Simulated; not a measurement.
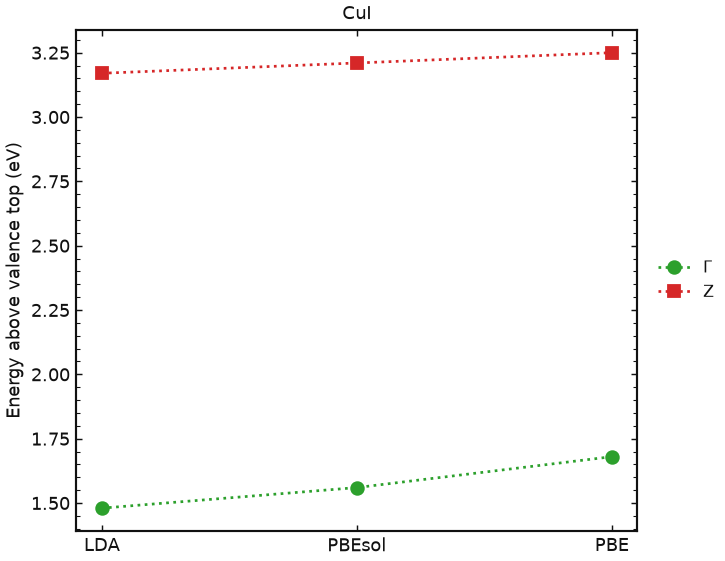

Lowest conduction level at each named k point, counted from the valence-band top at Γ, by several methods on one cell of CuI, space group P4/nmm, 4 atoms in the cell, volume scaled by a factor 0.96; a = 4.035 Å, c = 6.463 Å (tetragonal axes). All runs are without spin-orbit coupling and carry no moments.

| method | program | Γ (eV) | Z (eV) |
| --- | --- | --- | --- |
| LDA | LAPW | 1.48 | 3.17 |
| PBEsol | LAPW | 1.56 | 3.21 |
| PBE | LAPW | 1.68 | 3.25 |

### What does r2SCAN give? It was run as: r2SCAN, all-electron LAPW, 7×7×4 k mesh, Fermi-Dirac smearing of 0.05 eV.

A meta-GGA of this kind opens the gap over the LDA and GGA values shown, the highest of which is 1.68 eV (PBE) at Γ. r2SCAN gives 2.18 eV at Γ and 3.65 eV at Z, which is +0.50 eV from PBE at Γ.

### Does r2SCAN shift these levels rigidly from PBE?

The shifts are +0.50 eV at Γ and +0.40 eV at Z: a spread of 0.10 eV on a mean of 0.45 eV, so one shift describes them only roughly.

### How do the methods rank at Γ?

From low to high: LDA 1.48, PBEsol 1.56, PBE 1.68, r2SCAN 2.18 eV.

Settings. LDA: all-electron LAPW, 7×7×4 k mesh, Fermi-Dirac smearing of 0.05 eV. PBEsol: all-electron LAPW, 7×7×4 k mesh, Fermi-Dirac smearing of 0.05 eV. PBE: all-electron LAPW, 7×7×4 k mesh, Fermi-Dirac smearing of 0.05 eV.

Spin-orbit coupling is left out, which matters for I. LDA, GGA and most meta-GGA functionals understate gaps. The usual form of CuI is zincblende. PBEsol and PBE: this functional lacks dispersion, which binds the layers, so the pressure across them comes out too large.

Wall times with 4 atoms in the input: r2SCAN single point, 13 s; LDA single point, 15 s; PBE single point, 29 s; PBEsol single point, 40 s. They ran on 2 threads of various Intel Xeon processors. Launch command of the longest: `dft run input.yaml --threads 2 --pin off --max-ram 8192MiB --backend cpu --events-out ev --progress --plain --runs-dir out`. The times give a sense of scale, and aren't a controlled comparison. The hosts were shared, and the program was a development build.
